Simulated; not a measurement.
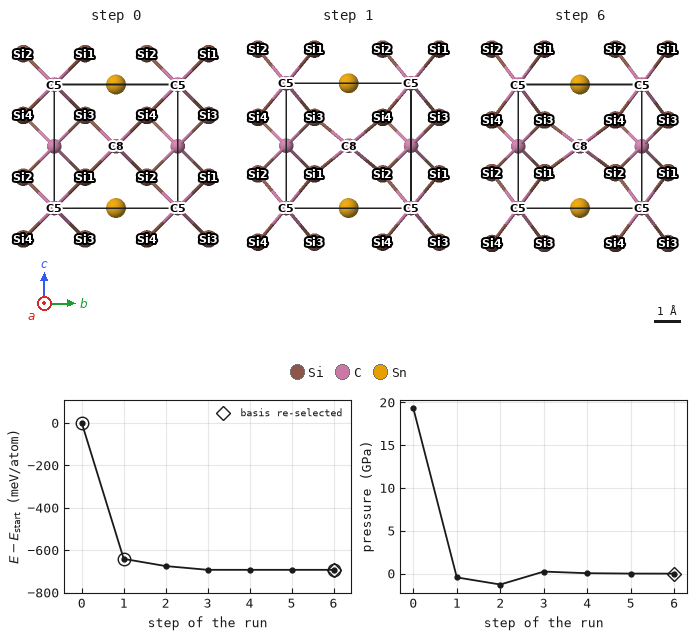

Frames of a relaxation of a crystal of Si$_{4}$SnC$_{3}$ (set up in P-43m), marked on the history of the run. Style: ball-and-stick. Shown: the cell of the calculation, along the a axis.

Case: 1 of 4 C sites taken by Sn, cell and atoms relaxed.

Computed with an electronic-structure code, DFT PBEsol, scalar-relativistic, plane waves, PAW. Set-up: plane-wave cutoff 420 eV; k-point mesh 8 × 8 × 8; occupations gaussian; smearing width 0.01 eV; no spin polarisation; cell and atoms relaxed; force threshold 0.015 eV/Å; at most 60 steps.

Q: Describe the path.

A: The energy falls by 692 meV per atom in 5 accepted moves (6 points after the start). The largest force component goes from 6.7 to 0.00017 eV/Å. Pressure: 19.31 GPa at the start and −0.01 GPa at the end. At 1 point the geometry stayed and the basis and grid were re-selected for the new cell (energy shift of less than 0.05 meV per atom at most each time). The largest moves, 0.30 Å, are those of Si atoms. C and Sn stay in place. The cell stays as it was. Near-neighbour distances that change, for instance: Si–Si 3.371 → 2.874 Å, Si–Sn 2.064 → 2.368 Å, C–Si 2.064 → 1.984 Å. Among the angles between lasting bonds that change: Si–C–Si 109.5° → 92.8°, Si–C–Si 109.5° → 118.4°, C–Si–C 109.5° → 116.3°. The space group stays P-43m (No. 215). From step 0 to 1: Si atoms move most (0.20 Å), volume +3.2 %, energy −641 meV per atom. From step 1 to 6: Si atoms move most (0.11 Å), volume −3.1 %, energy −51.6 meV per atom.

The PBEsol cell relaxation behind this (8 atoms in its input) took 2.5 min of wall time on one thread of Arm Neoverse N1, with a peak memory of 0.45 GiB. Launch command: `dft run input.yaml --threads 1 --pin off --max-ram 2560MiB --backend cpu --events-out ev --progress --plain --runs-dir out`. The host was shared with other jobs. The program was a development build.
